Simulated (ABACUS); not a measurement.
# CoO: 7 runs along one coordinate

System: CoO (R-3m, 2 atoms in the cell).
Method: Kohn-Sham DFT of a periodic cell, PBEsol, PseudoDojo NC SR 0.4.1 PBEsol standard, spin-polarised (ABACUS 3.10.1).

The 7 runs differ only in the geometry, by an even scaling of the cell at fixed fractional positions. The structure derives from a Materials Project entry.

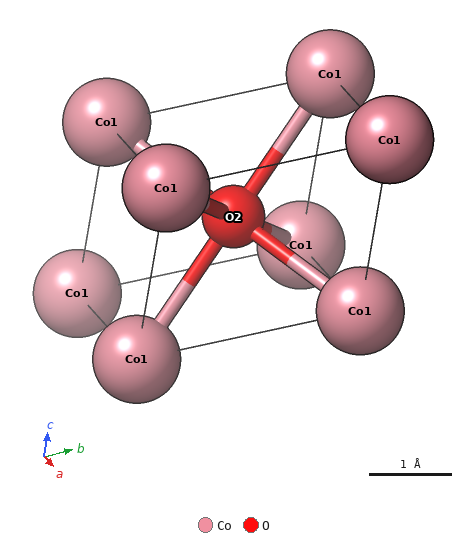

Figure 1. The structure of run 4 (ball-and-stick view of the cell of the calculation, seen slightly off an axis; atoms are numbered from 1 in the order of the input).

**Input file of run 4**
```
INPUT_PARAMETERS
suffix              CoO
calculation         scf
basis_type          pw
pseudo_dir          ./
symmetry            1
dft_functional      pbesol
ecutwfc             97
pseudo_rcut         7
nspin               2
nbands              17
ks_solver           dav
smearing_method     fd
smearing_sigma      0.00367493
scf_thr             1e-08
scf_nmax            100
mixing_type         broyden
mixing_beta         0.4
cal_force           1
cal_stress          1
kpar                4
```

**File STRU of run 4**
```
ATOMIC_SPECIES
Co 58.9332 Co.upf
O 15.9990 O.upf

LATTICE_CONSTANT
1.8897261246

LATTICE_VECTORS
1.5054695445 0.8691832468 2.4399269062
-1.5054695445 0.8691832468 2.4399269062
0.0000000000 -1.7383664936 2.4399269062

ATOMIC_POSITIONS
Direct

Co
0.0
1
0.0000000000 0.0000000000 0.0000000000 1 1 1 mag 2

O
0.0
1
0.5000000000 0.5000000000 0.5000000000 1 1 1 mag 0
```

**File KPT of run 4**
```
K_POINTS
0
Gamma
11 11 11 0 0 0
```

Command:
```bash
OMP_NUM_THREADS=1 mpirun -np 4 abacus > log
```

Lattice vectors (Å) and fractional positions of run 4:
```
   1.505470    0.869183    2.439927
  -1.505470    0.869183    2.439927
   0.000000   -1.738366    2.439927
Co  0.000000  0.000000  0.000000
O   0.500000  0.500000  0.500000
```

Run 3 differs from it as follows:
```diff
-1.5054695445 0.8691832468 2.4399269062
--1.5054695445 0.8691832468 2.4399269062
-0.0000000000 -1.7383664936 2.4399269062
+1.4953654176 0.8633496264 2.4235510644
+-1.4953654176 0.8633496264 2.4235510644
+0.0000000000 -1.7266992528 2.4235510644
```

**Results, with one run withheld**

```tsv
run	volume per atom (Å³)	free energy per atom, from the lowest run given (meV)	pressure (GPa)
1	9.003	0.00	1.44
2	9.195	0.61	−2.47
3	9.387	?	?
4	9.578	14.83	−9.37
5	9.770	27.86	−12.49
6	9.961	44.49	−15.34
7	10.153	64.36	−17.92
```

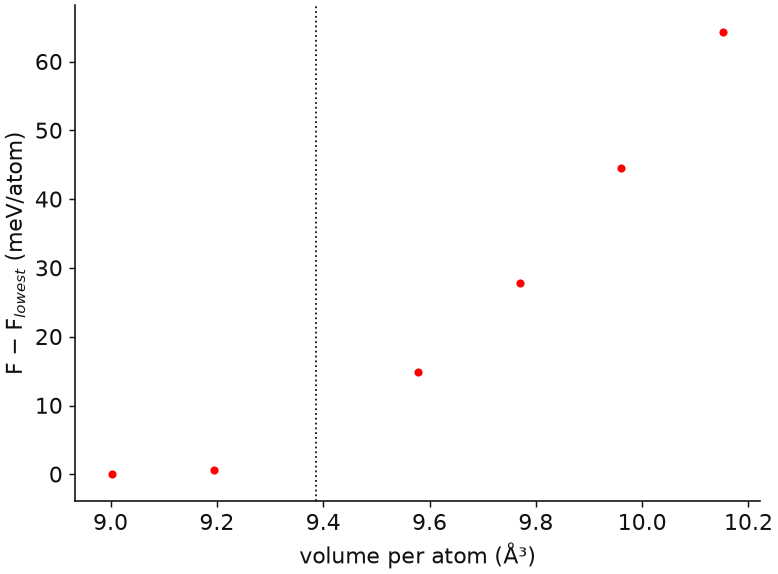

Figure 2. Free energy per atom of the runs given; the dotted line marks run 3.

What should run 3 give?

A cubic polynomial in V^(−2/3) (the Birch–Murnaghan form), fitted to the 6 runs given, misses them by at most 0.05 meV per atom. With x = V^(−2/3) − 0.22145 Å⁻², it reads F = 15.893 − 3907.4 x + 2.4145e+05 x² − 7.2095e+05 x³ (meV per atom). At run 3 it gives 5.66 meV per atom, and the run itself gives 5.66. The slope of the fit gives a pressure −dF/dV of −6.01 GPa there, and the run prints −6.01 GPa. The fit has its minimum at 9.074 Å³ per atom, where V d²F/dV² gives 185 GPa. Cell shape and fractional positions are held, so this is the stiffness under even scaling; the relaxed bulk modulus wasn't computed.

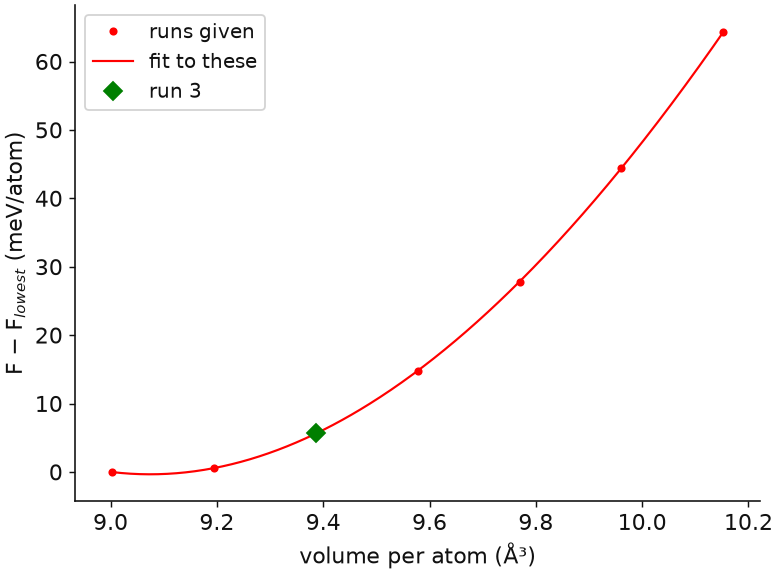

Figure 3. The fit and the withheld run.

**Some lines of the output (run 3)**
```
[...]
 E_Fermi        1.0484831169         14.2653446471
 E_Fermi        1.0728741197         14.5972012643
 E_Fermi        1.0784493557         14.6730562420
 E_Fermi        1.0734895660         14.6055748405
 E_Fermi        1.0763399460         14.6443562499
 E_Fermi        1.0767637404         14.6501222690
 E_Fermi        1.0767483308         14.6499126109
 E_Fermi        1.0767929251         14.6505193478
 E_KS(sigma->0) -338.5393107597      -4606.0636233247
 E_Fermi        1.0767600087         14.6500714973
 final etot is -4606.0790765 eV
 EFERMI = 14.650071497 eV
 TOTAL-PRESSURE: -60.110517 KBAR
 !FINAL_ETOT_IS -4606.0790765435322101 eV
```

Run times: 7 timed runs behind this (PBEsol equation of state; inputs of 2 atoms) took 29 to 38 s of wall time each (median 29 s), on 4 MPI ranks of AMD EPYC 9R45 (Zen 5). The hosts were shared with other jobs.
